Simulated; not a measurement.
## Run report: Ta8N9, geometry relaxation (part 4 of 4)

Ta8N9 (slab, 34 atoms in the cell); DFT PBE+D3(BJ), scalar-relativistic, plane waves, PAW, no spin polarisation; cutoff 420 eV, 4×3×1 k-mesh, Gaussian smearing of 0.1 eV. The structure derives from an entry of the Crystallography Open Database. The input holds or restrains some coordinates. It belongs to a series of runs on one base structure; here: 1 N2 a cell, flat, over a hollow Ta-N site.

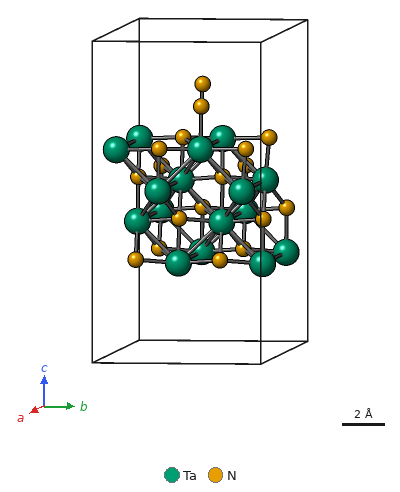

Fig. 1: The geometry at step 21 of the log (ball-and-stick view of the cell of the calculation, with the vacuum cut short, seen slightly off an axis).

### Trajectory as extended XYZ, continued
```
34
Lattice="5.8570 0.0000 0.0000 -2.9285 7.6762 0.0000 0.0000 0.0000 24.0280" Properties=species:S:1:pos:R:3:forces:R:3 step=17 energy=-165858.73113
Ta   -1.4643    7.1537    8.0000   -0.0015   0.2597   0.3033
Ta    0.0000    3.3156    8.0000    0.0008   0.2449   0.3207
Ta    1.4643    7.1537    8.0000    0.0038   0.2595   0.2991
Ta    2.9285    3.3156    8.0000    0.0037   0.2497   0.3244
N     2.9285    5.5140    8.3173    0.0042  -0.5252   0.4940
N     4.3928    1.6759    8.3173   -0.0004  -0.4917   0.4452
N     0.0000    5.5140    8.3173   -0.0007  -0.5213   0.4650
N     1.4643    1.6759    8.3173   -0.0023  -0.4916   0.4475
Ta   -1.4643    4.9915    9.9036   -0.0498   0.2013  -0.3076
Ta    0.0000    1.1534    9.9036    0.0017   0.1653  -0.4054
Ta    1.4643    4.9915    9.9036    0.0516   0.1987  -0.3081
Ta    2.9285    1.1534    9.9036    0.0044   0.1240  -0.4044
N     2.9285    3.3517   10.2208   -0.0139   0.1574  -0.4618
N     1.4643    7.1898   10.2208   -0.0004   0.0336  -0.3738
N     0.0000    3.3517   10.2208    0.0042   0.0802  -0.4740
N    -1.4643    7.1898   10.2208    0.0058   0.0324  -0.3689
Ta    4.3901    2.8490   11.8258    0.0004  -0.0071   0.0055
Ta    2.9301    6.6799   11.8337    0.0020  -0.0042  -0.0016
Ta    1.4677    2.8478   11.8260    0.0060   0.0078   0.0016
Ta    0.0018    6.6800   11.8375    0.0023   0.0019  -0.0014
N     2.9299    1.1950   12.1217   -0.0072   0.0080   0.0006
N     1.4598    5.0299   12.1587   -0.0088   0.0004  -0.0036
N     0.0009    1.1907   12.1166    0.0085  -0.0070  -0.0034
N    -1.4563    5.0307   12.1581    0.0100  -0.0035  -0.0073
Ta    4.3931    0.6449   13.7064   -0.0001   0.0127  -0.0042
Ta    2.9316    4.4849   13.7590   -0.0011   0.0186   0.0224
Ta    1.4669    0.6483   13.7060   -0.0051  -0.0029   0.0026
Ta   -0.0008    4.4158   13.7204   -0.0002   0.0049   0.0056
N    -0.0002    6.8800   13.9777    0.0097  -0.0021  -0.0025
N     1.4402    2.9318   13.9476   -0.0028  -0.0043  -0.0032
N     2.9308    6.8805   13.9702   -0.0083   0.0106  -0.0031
N     4.4235    2.9265   13.9386    0.0004  -0.0003  -0.0024
N    -2.7949    4.6363   17.0183   -0.0082  -0.0043  -0.0574
N    -2.8350    4.5465   15.8996   -0.0087  -0.0059   0.0566
34
Lattice="5.8570 0.0000 0.0000 -2.9285 7.6762 0.0000 0.0000 0.0000 24.0280" Properties=species:S:1:pos:R:3:forces:R:3 step=21 energy=-165858.73231
Ta   -1.4643    7.1537    8.0000   -0.0010   0.2596   0.3019
Ta    0.0000    3.3156    8.0000    0.0012   0.2441   0.3194
Ta    1.4643    7.1537    8.0000    0.0047   0.2598   0.3003
Ta    2.9285    3.3156    8.0000    0.0054   0.2498   0.3247
N     2.9285    5.5140    8.3173    0.0033  -0.5254   0.4937
N     4.3928    1.6759    8.3173   -0.0010  -0.4908   0.4461
N     0.0000    5.5140    8.3173   -0.0012  -0.5213   0.4657
N     1.4643    1.6759    8.3173   -0.0026  -0.4928   0.4470
Ta   -1.4643    4.9915    9.9036   -0.0504   0.2024  -0.3073
Ta    0.0000    1.1534    9.9036   -0.0020   0.1653  -0.4053
Ta    1.4643    4.9915    9.9036    0.0489   0.2044  -0.3060
Ta    2.9285    1.1534    9.9036    0.0037   0.1280  -0.4066
N     2.9285    3.3517   10.2208   -0.0049   0.1586  -0.4615
N     1.4643    7.1898   10.2208   -0.0032   0.0329  -0.3683
N     0.0000    3.3517   10.2208   -0.0031   0.0818  -0.4734
N    -1.4643    7.1898   10.2208    0.0019   0.0331  -0.3710
Ta    4.3900    2.8491   11.8262    0.0005   0.0022   0.0012
Ta    2.9290    6.6797   11.8339    0.0004   0.0039   0.0011
Ta    1.4675    2.8483   11.8254    0.0024   0.0079   0.0157
Ta    0.0011    6.6806   11.8376   -0.0015  -0.0026   0.0005
N     2.9291    1.1958   12.1215    0.0000   0.0030   0.0014
N     1.4582    5.0305   12.1588    0.0002   0.0008  -0.0035
N     0.0005    1.1908   12.1164    0.0008  -0.0026  -0.0031
N    -1.4566    5.0308   12.1586    0.0005   0.0007  -0.0033
Ta    4.3921    0.6481   13.7068   -0.0007   0.0029  -0.0029
Ta    2.9283    4.4848   13.7602   -0.0011   0.0058   0.0032
Ta    1.4651    0.6469   13.7056   -0.0003  -0.0023   0.0006
Ta   -0.0005    4.4172   13.7213    0.0055  -0.0085  -0.0111
N     0.0005    6.8812   13.9779    0.0004   0.0017  -0.0005
N     1.4367    2.9295   13.9430   -0.0046  -0.0009   0.0013
N     2.9278    6.8819   13.9709    0.0007  -0.0007  -0.0026
N     4.4208    2.9293   13.9421    0.0006   0.0004   0.0063
N    -2.9200    4.6053   17.0233    0.0015   0.0005  -0.0100
N    -2.9216    4.5295   15.9034   -0.0050  -0.0013   0.0067
```

### Key numbers

- outcome: converged under the restraints of the input
- electrons treated: 298
- free energy: −165858.7323 eV
- work function, top face: 4.05 eV
- work function, bottom face: 4.19 eV
- Fermi energy: 3.904 eV
- gap on the k-point mesh: none (metallic)
- final volume: 1080.30 Å³
- work function (upper face): 4.05 eV
- largest force (length of the vector) at the end, held atoms and coordinates included: 0.721 eV/Å
- hardware: 4 threads of Arm Neoverse V2, 24 GiB of memory available, shared host
- wall time: 23 min (CPU time 1.5 h)
- peak memory: 3.9 GiB

### Notes

The program warns: the exchange-correlation potential is rough where the density is thin. Spin–orbit coupling is left out, which matters for Ta.
